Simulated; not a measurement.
# NaCrO2: structure and electronic properties

Aim: for NaCrO2, find the equilibrium cell, compute bands, density of states and charges and get the carriers' masses.

Program: an electronic-structure code. Level of theory: DFT PBE+U, scalar-relativistic, plane waves, PAW. These are calculated values, not measurements.

**The experiment to reproduce.**

From “Thermal Expansion in Layered NaxMO2”, 2018, pmc:5838218, for a powder of NaCrO2 at 300 K: lattice constant a 2.97247 ± 0.00003 Å; lattice constant c 15.9654 ± 0.00018 Å.

How close the calculation comes is told below.

## Step 1: The starting structure

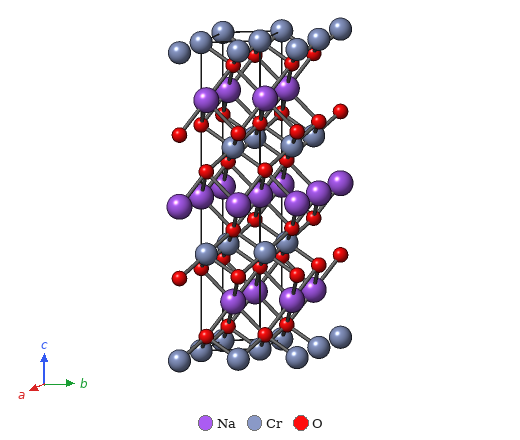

The starting structure, seen slightly off an axis (sodium purple, chromium light blue, oxygen red). 2×2×1 cells are drawn. Atoms on the faces are drawn again on the opposite ones. The cell drawn here is the conventional one.

Coordinates:

```cif
data_structure
_symmetry_space_group_name_H-M 'P 1'
_symmetry_Int_Tables_number 1
_cell_length_a 5.5306
_cell_length_b 5.5306
_cell_length_c 5.5306
_cell_angle_alpha 31.375
_cell_angle_beta 31.375
_cell_angle_gamma 31.375
_cell_volume 40.70
loop_
_atom_site_label
_atom_site_type_symbol
_atom_site_fract_x
_atom_site_fract_y
_atom_site_fract_z
_atom_site_occupancy
Na1 Na 0.50000 0.50000 0.50000 1
Cr1 Cr 0.00000 0.00000 0.00000 1
O1 O 0.26720 0.26720 0.26720 1
O2 O 0.73280 0.73280 0.73280 1
```

Source of the structure: the Materials Project (structure only).

## Step 2: Probe: one point at the start

input.yaml

```yaml
crystal:
  lattice:
    - [1.4954021916, 0.8633708578, 5.2541103959]
    - [-1.4954021916, 0.8633708578, 5.2541103959]
    - [0.0, -1.7267417157, 5.2541103959]
  atoms:
    - { symbol: Na, position: [0.5, 0.5, 0.5] }
    - { symbol: Cr, position: [0.0, 0.0, 0.0], spin: 3.0 }
    - { symbol: O, position: [0.26719628, 0.26719628, 0.26719628] }
    - { symbol: O, position: [0.73280372, 0.73280372, 0.73280372] }
basis:
  ecutwfc: 420
kpoints:
  mp_grid: { grid: [9, 9, 9] }
hamiltonian:
  xc: pbe
  hubbard: { sites: [{ species: Cr, l: d, u_eff: 3.7 }] }
scf:
  occupations: { method: gaussian, width: 0.1 }
  lower_state_search: "off"
output:
  forces: true
  stress: true
  eigenvalues: true
  populations: true
magnetization:
  spin_polarized: true
```

Started as:

```console
$ dft run input.yaml --threads 1 --pin off --max-ram 2560MiB --backend cpu --events-out ev --progress --plain --runs-dir out
```

Log (excerpt; [...] marks lines left out):

```text
[...]
SCF converged after 11 iterations
Magnetization: 3.0000 μB (19.0000 up, 16.0000 down)
Absolute magnetization: 3.1762 μB (∫|ρ↑−ρ↓|, with the PAW one-centre terms)
Spin contamination: 0.0310 ħ² per cell (⟨S²⟩ above its minimum at these occupations)
Per-site moments (μB) at R_I (Å): [(-0.000240056261123461, 0.966741435563421), (2.50635026372909, 0.8320227543566598), (-0.026006099335430667, 0.8320227543566598), (-0.026006099335430716, 0.8320227543566602)]
Free energy (F): -5999.618907 eV
[...]
E sigma→0 (E₀):  -5999.618907 eV
Fermi energy:    10.946472 eV
[...]
--- Forces (eV/Å), atoms counted from 1 ---
  atom   1  Na     0.00000000     0.00000000    -0.00000000
  atom   2  Cr     0.00000000     0.00000000     0.00000000
  atom   3  O     -0.00000000     0.00000000    -0.18315086
  atom   4  O      0.00000000    -0.00000000     0.18315086
[...]
--- Stress (GPa, compression-positive) ---
        7.372410       0.000000       0.000000
        0.000000       7.372410       0.000000
        0.000000       0.000000       6.278608
  P = ⅓ Tr σ = 7.0078 GPa (70.078 kbar)
--- Band table (eV; the first three rows and the last of 170) ---
[... band rows left out ...]
[...]
Occupation matrices written to <dir>
--- Löwdin populations: 4 sites ---
  site symbol       q [e]    m [muB]
     0     Na      8.2650     0.0157
     1     Cr     12.7414     2.9904
     2      O      6.9164    -0.0208
     3      O      6.9164    -0.0208
  spilling = 0.004597 (of n_electrons = 35.000000)
```

Run time: 17 s. Hardware: 1 thread of Arm Neoverse V1, shared host; peak memory 0.45 GiB.

By site:

```tsv
atom	moment in the atom's sphere (μB)	Löwdin electrons
Na1	0.00	8.26
Cr2	2.51	12.74
O3	-0.03	6.92
O4	-0.03	6.92
```

The Löwdin counts miss 0.16 of the 35 electrons, which the atomic orbitals do not span, so they are no charges.

From the probe: pressure 7.0 GPa, largest force 0.18 eV/Å, gap on this mesh 3.03 eV.

(Part 1 of 3 ends here.)
